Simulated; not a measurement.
LuAu

Input

```
crystal:
  lattice:
    - [3.49664842, 0.0, 0.0]
    - [0.0, 3.49664842, 0.0]
    - [0.0, 0.0, 3.49664842]
  atoms:
    - { symbol: Lu, position: [0.5, 0.5, 0.5] }
    - { symbol: Au, position: [0.0, 0.0, 0.0] }
kpoints:
  mp_grid: { grid: [12, 12, 12] }
  band_path:
    path:
      - [0.0, 0.0, 0.0]
      - [0.0, 0.5, 0.0]
      - [0.5, 0.5, 0.0]
      - [0.0, 0.0, 0.0]
      - [0.5, 0.5, 0.5]
      - [0.0, 0.5, 0.0]
      - [0.5, 0.5, 0.5]
      - [0.5, 0.5, 0.0]
    npoints: 5
scf:
  occupations: { method: fermi_dirac, width: 0.05 }
hamiltonian:
  xc: pbesol
  pseudopotentials: { kind: paw }
output:
  forces: true
  stress: true
  eigenvalues: true
  efg: { contact_densities: true }
  write_density: true
  write_potential: true
  elf: true
  volumetric_format: npy
```

Command:

```sh
dft run input.yaml --threads 1 --pin off --max-ram 2048MiB --backend cpu --events-out ev --progress --plain --runs-dir out
```

Below, planes, directions and counts refer to the conventional cell (a = 3.50 Å, b = 3.50 Å, c = 3.50 Å, α = 90.00°, β = 90.00°, γ = 90.00°).

Space group Pm-3m; a cell that goes back to a database of computed crystals (as listed there, or changed since), not necessarily the ambient phase.

Computed with DFT, PBEsol, PAW with the program's default frozen-core files, scalar-relativistic.

### What can the converged valence pseudo-density and electron localisation function tell about the bonding?

Lu–Au (3.03 Å): ρ is about 0.22 e/Å³ halfway; the ELF is about 0.25 at the midpoint; no localised pair shows between them.

### Does the calculation give a band gap?

It is metallic or semimetallic at this level of theory: no gap opens.

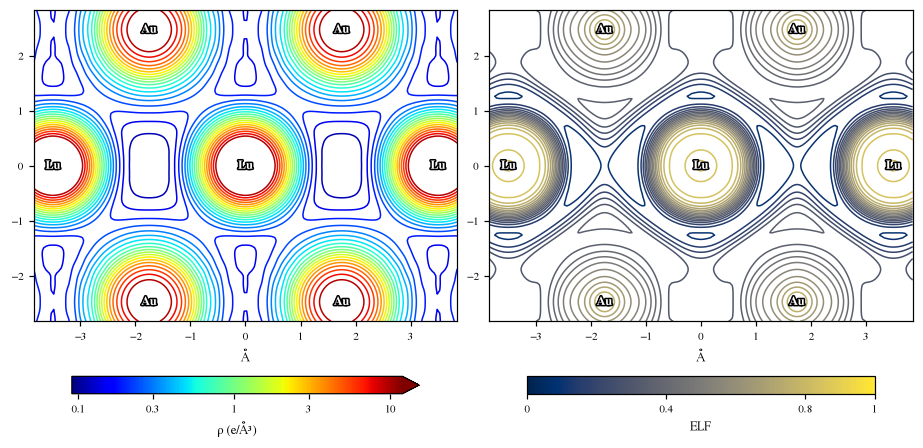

Computed valence pseudo-density and electron localisation function on the (110) plane of the conventional cell, in this order. 

The run behind this (2 atoms in its input) took 13 s (wall time) on one thread of Arm Neoverse V1, with a peak memory of 0.45 GiB. The host was shared, so the time is rough. The program was a development build.
